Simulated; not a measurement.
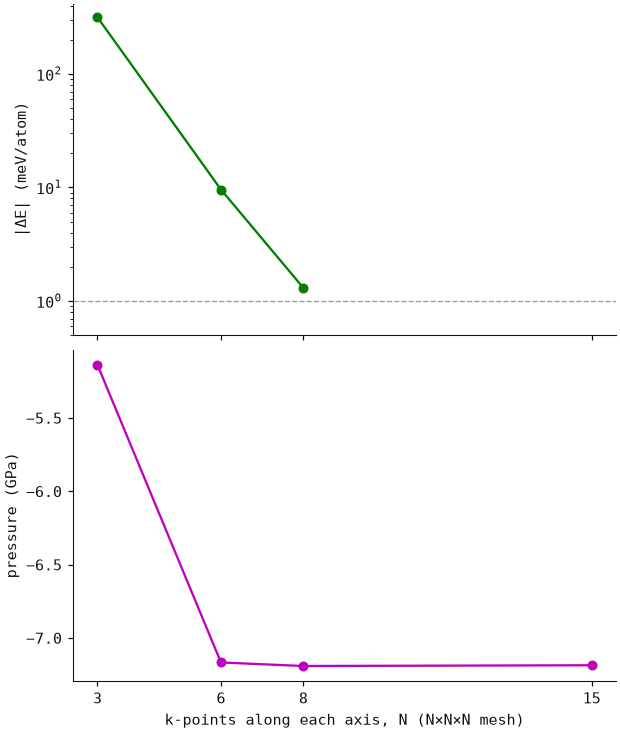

One cell, run at 4 values of the k-point mesh.
BAs (F-43m, 2 atoms in the cell); DFT, LDA, all-electron LAPW, scalar-relativistic; cutoff 309.85 eV, Fermi–Dirac smearing of 0.01 eV.
ΔE is the free energy less its value at the densest setting, 15×15×15.
Dashed lines or grey bands mark the tolerance: 1 meV/atom.

> From which setting is the free energy converged to 1 meV/atom?

The free energy at the last setting but one, 8×8×8, is still more than 1 meV/atom from the densest setting's value, so the scan doesn't show it converged. It is off by 320 meV/atom at 3×3×3, 9.6 meV/atom at 6×6×6 and 1.3 meV/atom at 8×8×8 (always above it).

> And the pressure, to 0.1 GPa?

The pressure is within 0.1 GPa of the densest setting's value from 6×6×6 on. It is −5.1 GPa at 3×3×3 and −7.2 GPa at 15×15×15.

Run times: 4 timed runs behind this (inputs of 2 atoms) needed 1.7 to 24 s of wall time each, on one thread of Arm Neoverse V1. The hosts were shared, and the program was a development build.
